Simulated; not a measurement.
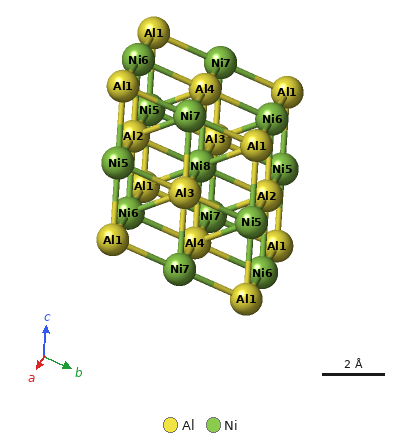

The input geometry of run A (ball-and-stick view of the cell of the calculation, seen at an oblique angle; atoms are numbered from 1 in the order of the input). Near neighbours in the crystal (not all of them lie inside the picture): Al has 8 Ni at 2.51 Å; Ni has 8 Al at 2.51 Å.

**AlNi: a changed input and its effect**

System: AlNi (P4/mmm, 8 atoms in the cell).
Method of run A: DFT PBE, scalar-relativistic, plane waves, PAW, spin-polarised.

The structure derives from a Materials Project entry. Text and figures count atoms from 1; the logs count them from 0 in places.

Input file, run A:
```yaml
crystal:
  lattice:
    - [4.085613882, 0.0, -2.9011416477]
    - [-4.085613882, 0.0, -2.9011416477]
    - [0.0, 4.0856253428, 2.9011416477]
  atoms:
    - { symbol: Al, position: [0.0, 0.0, 0.0] }
    - { symbol: Al, position: [0.5, 0.0, 0.5] }
    - { symbol: Al, position: [0.0, 0.5, 0.5] }
    - { symbol: Al, position: [0.5, 0.5, 0.0] }
    - { symbol: Ni, position: [0.0, 0.0, 0.5], spin: 2.0 }
    - { symbol: Ni, position: [0.5, 0.0, 0.0], spin: 2.0 }
    - { symbol: Ni, position: [0.0, 0.5, 0.0], spin: 2.0 }
    - { symbol: Ni, position: [0.5, 0.5, 0.5], spin: 2.0 }
basis:
  ecutwfc: 420
kpoints:
  mp_grid: { grid: [8, 8, 8] }
hamiltonian:
  xc: pbe
scf:
  occupations: { method: gaussian, width: 0.1 }
output:
  forces: true
  stress: true
  eigenvalues: true
  populations: true
  write_density: true
  write_potential: true
  elf: true
  volumetric_format: npy
magnetization:
  spin_polarized: true
relax:
  adjacent_minimum: "off"
  f_tol: 0.015
  max_steps: 60
  cell: { stress_tol: 0.15 }
```

Launched with:
```bash
dft run input.yaml --threads 1 --pin off --max-ram 2560MiB --backend cpu --events-out ev --progress --plain --runs-dir out
```

Hardware: 1 thread of Arm Neoverse V2, 24 GiB of memory available, shared host.

Output, shortened to warnings, some set-up lines, iterations and results (run A):
```
Warning: crystal.lattice, of which some number shows no typed digit to judge by, misses the space group found at crystal.symmetry.tolerance 1.0e-5 by more than rounding, which is why this is a warning: the operation that it misses by the most changes a squared length by the fraction 5.61e-6, and from 1e-6 on that is taken for a strain and not for rounding. The run uses the lattice that is a …
WARN: the starting moments were not kept: the SCF closed with an absolute magnetisation of 1.4e-6 μB, where they sum to 8 μB in size (4 sites). That is at most 0.1 of that sum. Measured as dr2_m measures the in/out step, that magnetisation stands 7.6e-14 eV from none, at or under the dr2_threshold of 1.0e-7 eV: it is no larger than a step whose dr2_m would equal this threshold. The system may …
Basis set: ecut = 420 eV, 1865 PW (Γ), exchange–correlation on 72×72×72 points (8 copies of the dense FFT grid, shifted against one another)
Symmetry: 64 space group operations
k-points: 59 of 512
Initial density: superposition of atomic densities (chi_scale 0.1, normalization cell)
[...]
SCF iter   1: F=—  HF=-25505.340323 eV  |F-HF|=—  |Δ(HF+E_count)|=         —  Δρ=1.01e-1 (↑1.01e-1 ↓5.42e-2)  dr2=3.04e0  dr2_m=4.72e0  M=3.711 μB ∫|m|=5.100 μB  β_m=0.30  …
SCF iter   2: F=—  HF=-25505.601609 eV  |F-HF|=—  |Δ(HF+E_count)|=   2.61e-1  Δρ=8.67e-2 (↑5.59e-2 ↓8.67e-2)  dr2=1.21e0  dr2_m=4.36e0  M=3.104 μB ∫|m|=4.175 μB  β_m=0.60  …
SCF iter   3: F=—  HF=-25510.580843 eV  |F-HF|=—  |Δ(HF+E_count)|=    4.98e0  Δρ=6.91e-2 (↑4.76e-2 ↓6.91e-2)  dr2=9.48e-1  dr2_m=2.97e0  M=2.086 μB ∫|m|=3.073 μB  β_m=0.27  …
SCF iter   4: F=—  HF=-25512.789748 eV  |F-HF|=—  |Δ(HF+E_count)|=    2.21e0  Δρ=4.93e-2 (↑3.19e-2 ↓4.93e-2)  dr2=6.37e-1  dr2_m=1.43e0  M=1.614 μB ∫|m|=2.169 μB  β_m=0.72  …
SCF iter   5: F=—  HF=-25513.981234 eV  |F-HF|=—  |Δ(HF+E_count)|=    1.19e0  Δρ=2.22e-2 (↑2.22e-2 ↓7.78e-3)  dr2=4.69e-1  dr2_m=4.98e-2  M=0.216 μB ∫|m|=0.260 μB  β_m=0.86  …
[... 21 lines ...]
SCF iter   3: F=—  HF=-25514.119281 eV  |F-HF|=—  |Δ(HF+E_count)|=   1.25e-9  Δρ=4.02e-7 (↑3.78e-7 ↓4.02e-7)  dr2=2.28e-10  dr2_m=1.53e-11  M=-0.000 μB ∫|m|=0.000 μB  …
SCF iter   4: F=—  HF=-25514.119281 eV  |F-HF|=—  |Δ(HF+E_count)|=  6.88e-10  Δρ=1.84e-7 (↑1.73e-7 ↓1.84e-7)  dr2=1.03e-10  dr2_m=9.37e-14  M=-0.000 μB ∫|m|=0.000 μB  …
SCF iter   5: F=-25514.119281 eV  HF=-25514.119281 eV  |F-HF|=2.51e-10  |Δ(HF+E_count)|=  1.09e-10  Δρ=3.07e-7 (↑3.06e-7 ↓3.07e-7)  dr2=2.83e-10  dr2_m=1.18e-14  M=-0.000 μB …
SCF 3 converged in 5 iterations: F = -25514.119281 eV  dr2 = 2.83e-10
relax step   3: F+E_penalty+E_count = -25514.11928145 eV  Δ(F+E_penalty+E_count) = +4.878e-6 eV  max|allowed force component| = 2.420e-29 eV/Å  Δτ_max = 0.0000 Å  P = +0.007 …
basis re-selected at this cell: Δ(F+E_penalty+E_count) = +4.878e-6 eV, ΔP = +0.000 GPa vs the last step (what re-selecting the basis moved, of the pressure what is left beyond the Pulay correction that the steps carried, after the strain that the cell walked since its last selection, with what the …
SCF converged after 5 iterations
Magnetization: -0.0000 μB (42.0000 up, 42.0000 down)
Absolute magnetization: 0.0000 μB (∫|ρ↑−ρ↓|, with the PAW one-centre terms)
Spin contamination: 0.0000 ħ² per cell (⟨S²⟩ above its minimum at these occupations)
Per-site moments (μB) at R_I (Å): [(3.4449455878658473e-10, 1.0335201896559412), (3.4449455878658473e-10, 1.0335201896559412), (3.4449455878658473e-10, 1.0335201896559412), (3.4449455878658473e-10, 1.0335201896559412), (-2.422951298331303e-9, 1.0335201896559412), (-2.422951298331303e-9, …
Free energy (F): -25514.119281 eV
Harris-Foulkes:  -25514.119281 eV  (|F-HF|=2.51e-10)
Internal energy: -25514.097594 eV  (E = F + TS)
E sigma→0 (E₀):  -25514.108438 eV
Entropy (-TS):   -0.021687 eV (-2.711 meV/atom)
Fermi energy:    13.764475 eV
--- Per-component energies (eV) ---
  E_band       = -1359.675142
  E_kinetic    = 1242.351936
  E_local      = -17857.525248  (includes V_loc(G=0)·N_el)
  E_nonlocal   = 2591.134540
  E_hartree    = 7683.223481
  E_xc         = -504.280682
  E_vxc        = -561.416762  (∫ρ·V_xc dr)
  E_paw        = -8401.689808  (= ΣΔE_a)
  E_vpaw       = -2140.671477  (= ΣTr[D̂ρ^β])
  E_aug_tail   = 0.001945  (compensation charges beyond the density's cutoff)
  E_ewald      = -10267.313759
  E_smearing   = -0.021687  (= −TS)
  E_closure    = -0.000000  (closes the sum)
  Σ components = -25514.119281   (vs F -25514.119281, Δ=0.00e0)
--- Forces (eV/Å), atoms counted from 1 ---
  atom   1  Al    -0.00000000     0.00000000     0.00000000
  atom   2  Al     0.00000000     0.00000000    -0.00000000
  atom   3  Al     0.00000000     0.00000000     0.00000000
  atom   4  Al     0.00000000    -0.00000000     0.00000000
  atom   5  Ni    -0.00000000     0.00000000     0.00000000
  atom   6  Ni     0.00000000    -0.00000000    -0.00000000
  atom   7  Ni     0.00000000    -0.00000000     0.00000000
  atom   8  Ni     0.00000000     0.00000000    -0.00000000
[...]
```

For run B the input was changed thus:
```diff
+  mixing: { algorithm: msr1, beta: 0.2, ndim: 16 }
-  populations: true
-  write_density: true
-  write_potential: true
-  elf: true
-  volumetric_format: npy
```

Predict how the results change.

Both reach the same energy, so the change doesn't alter the result. The SCF takes 26 iterations over all geometry steps against 25.

Output, shortened to warnings, some set-up lines, iterations and results (run B):
```
Warning: crystal.lattice, of which some number shows no typed digit to judge by, misses the space group found at crystal.symmetry.tolerance 1.0e-5 by more than rounding, which is why this is a warning: the operation that it misses by the most changes a squared length by the fraction 5.61e-6, and from 1e-6 on that is taken for a strain and not for rounding. The run uses the lattice that is a …
WARN: the starting moments were not kept: the SCF closed with an absolute magnetisation of 2.1e-6 μB, where they sum to 8 μB in size (4 sites). That is at most 0.1 of that sum. Measured as dr2_m measures the in/out step, that magnetisation stands 2.1e-12 eV from none, at or under the dr2_threshold of 1.0e-7 eV: it is no larger than a step whose dr2_m would equal this threshold. The system may …
Basis set: ecut = 420 eV, 1865 PW (Γ), exchange–correlation on 72×72×72 points (8 copies of the dense FFT grid, shifted against one another)
Symmetry: 64 space group operations
k-points: 59 of 512
Initial density: superposition of atomic densities (chi_scale 0.1, normalization cell)
[...]
SCF iter   1: F=—  HF=-25505.340323 eV  |F-HF|=—  |Δ(HF+E_count)|=         —  Δρ=1.01e-1 (↑1.01e-1 ↓5.42e-2)  dr2=3.04e0  dr2_m=4.72e0  M=3.711 μB ∫|m|=5.100 μB  β_m=0.20  …
SCF iter   2: F=—  HF=-25505.231739 eV  |F-HF|=—  |Δ(HF+E_count)|=   1.09e-1  Δρ=7.34e-2 (↑7.02e-2 ↓7.34e-2)  dr2=6.74e-1  dr2_m=4.37e0  M=3.369 μB ∫|m|=4.488 μB  β_m=0.54  …
SCF iter   3: F=—  HF=-25509.500533 eV  |F-HF|=—  |Δ(HF+E_count)|=    4.27e0  Δρ=8.20e-2 (↑4.28e-2 ↓8.20e-2)  dr2=1.73e0  dr2_m=3.38e0  M=2.246 μB ∫|m|=3.259 μB  β_m=0.38  …
SCF iter   4: F=—  HF=-25513.193225 eV  |F-HF|=—  |Δ(HF+E_count)|=    3.69e0  Δρ=5.10e-2 (↑2.36e-2 ↓5.10e-2)  dr2=9.52e-1  dr2_m=1.21e0  M=1.292 μB ∫|m|=1.860 μB  β_m=0.74  …
SCF iter   5: F=—  HF=-25513.927578 eV  |F-HF|=—  |Δ(HF+E_count)|=   7.34e-1  Δρ=2.18e-2 (↑2.18e-2 ↓1.62e-2)  dr2=8.11e-1  dr2_m=7.68e-3  M=-0.020 μB ∫|m|=0.077 μB  β_m=0.87  …
[... 22 lines ...]
SCF iter   3: F=—  HF=-25514.119281 eV  |F-HF|=—  |Δ(HF+E_count)|=  7.64e-10  Δρ=4.29e-7 (↑4.12e-7 ↓4.29e-7)  dr2=1.27e-10  dr2_m=1.03e-11  M=-0.000 μB ∫|m|=0.000 μB  …
SCF iter   4: F=—  HF=-25514.119281 eV  |F-HF|=—  |Δ(HF+E_count)|=   1.80e-9  Δρ=2.30e-7 (↑2.21e-7 ↓2.30e-7)  dr2=1.45e-10  dr2_m=2.95e-13  M=-0.000 μB ∫|m|=0.000 μB  …
SCF iter   5: F=-25514.119281 eV  HF=-25514.119281 eV  |F-HF|=2.73e-10  |Δ(HF+E_count)|=  5.68e-10  Δρ=3.25e-7 (↑3.22e-7 ↓3.25e-7)  dr2=2.96e-10  dr2_m=1.68e-14  M=-0.000 μB …
SCF 3 converged in 5 iterations: F = -25514.119281 eV  dr2 = 2.96e-10
relax step   3: F+E_penalty+E_count = -25514.11928147 eV  Δ(F+E_penalty+E_count) = +4.875e-6 eV  max|allowed force component| = 2.721e-29 eV/Å  Δτ_max = 0.0000 Å  P = +0.007 …
basis re-selected at this cell: Δ(F+E_penalty+E_count) = +4.875e-6 eV, ΔP = +0.000 GPa vs the last step (what re-selecting the basis moved, of the pressure what is left beyond the Pulay correction that the steps carried, after the strain that the cell walked since its last selection, with what the …
SCF converged after 5 iterations
Magnetization: -0.0000 μB (42.0000 up, 42.0000 down)
Absolute magnetization: 0.0000 μB (∫|ρ↑−ρ↓|, with the PAW one-centre terms)
Spin contamination: 0.0000 ħ² per cell (⟨S²⟩ above its minimum at these occupations)
Per-site moments (μB) at R_I (Å): [(6.856354830498606e-10, 1.0335199401532795), (6.856354830498606e-10, 1.0335199401532795), (6.856354830498606e-10, 1.0335199401532795), (6.856354830498606e-10, 1.0335199401532795), (-1.2160587460164697e-8, 1.0335199401532795), (-1.2160587460164697e-8, …
Free energy (F): -25514.119281 eV
Harris-Foulkes:  -25514.119281 eV  (|F-HF|=2.73e-10)
Internal energy: -25514.097594 eV  (E = F + TS)
E sigma→0 (E₀):  -25514.108438 eV
Entropy (-TS):   -0.021687 eV (-2.711 meV/atom)
Fermi energy:    13.764487 eV
--- Per-component energies (eV) ---
  E_band       = -1359.674288
  E_kinetic    = 1242.352051
  E_local      = -17857.521159  (includes V_loc(G=0)·N_el)
  E_nonlocal   = 2591.134517
  E_hartree    = 7683.221822
  E_xc         = -504.280735
  E_vxc        = -561.416833  (∫ρ·V_xc dr)
  E_paw        = -8401.689799  (= ΣΔE_a)
  E_vpaw       = -2140.671489  (= ΣTr[D̂ρ^β])
  E_aug_tail   = 0.001945  (compensation charges beyond the density's cutoff)
  E_ewald      = -10267.316237
  E_smearing   = -0.021687  (= −TS)
  E_closure    = 0.000000  (closes the sum)
  Σ components = -25514.119281   (vs F -25514.119281, Δ=0.00e0)
--- Forces (eV/Å), atoms counted from 1 ---
  atom   1  Al    -0.00000000    -0.00000000     0.00000000
  atom   2  Al    -0.00000000    -0.00000000     0.00000000
  atom   3  Al     0.00000000     0.00000000    -0.00000000
  atom   4  Al     0.00000000    -0.00000000     0.00000000
  atom   5  Ni    -0.00000000     0.00000000     0.00000000
  atom   6  Ni     0.00000000    -0.00000000     0.00000000
  atom   7  Ni     0.00000000     0.00000000     0.00000000
  atom   8  Ni    -0.00000000     0.00000000     0.00000000
[...]
```

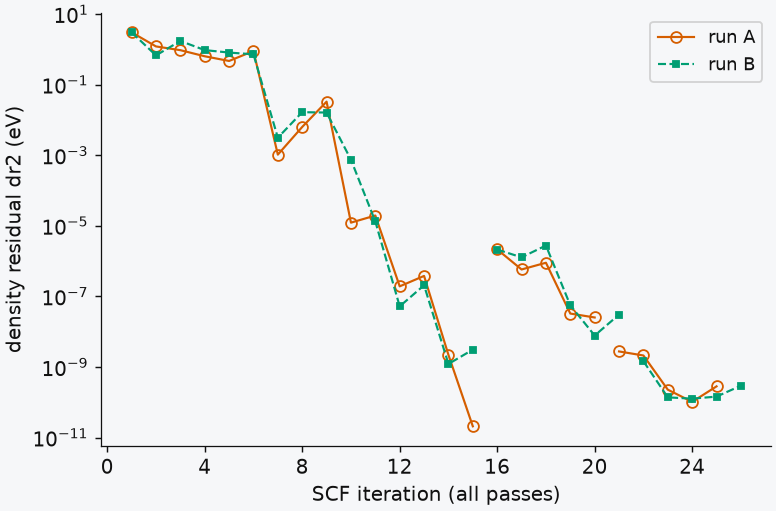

Convergence of the two runs: density residual dr2 against the SCF iteration. A break in a curve parts two SCF passes. Run A takes 25 iterations in all, and run B takes 26.

The two runs side by side:

```csv
quantity,run A,run B
outcome,converged,converged
free energy per atom (eV),−3189.2649,−3189.2649
"energy per atom, smearing taken to zero (eV)",−3189.2636,−3189.2636
gap on the mesh (eV),0.00,0.00
net moment of the cell (μB),0.00,0.00
absolute moment of the cell (μB),0.00,0.00
pressure (GPa),0.01,0.01
largest force (eV/Å),0.000,0.000
SCF iterations,25,26
irreducible k-points,59,59
wall time (shared host),2.2 min,2.1 min
```

For both runs: Warnings: some starting moments were not kept; the structure was made exactly symmetric.
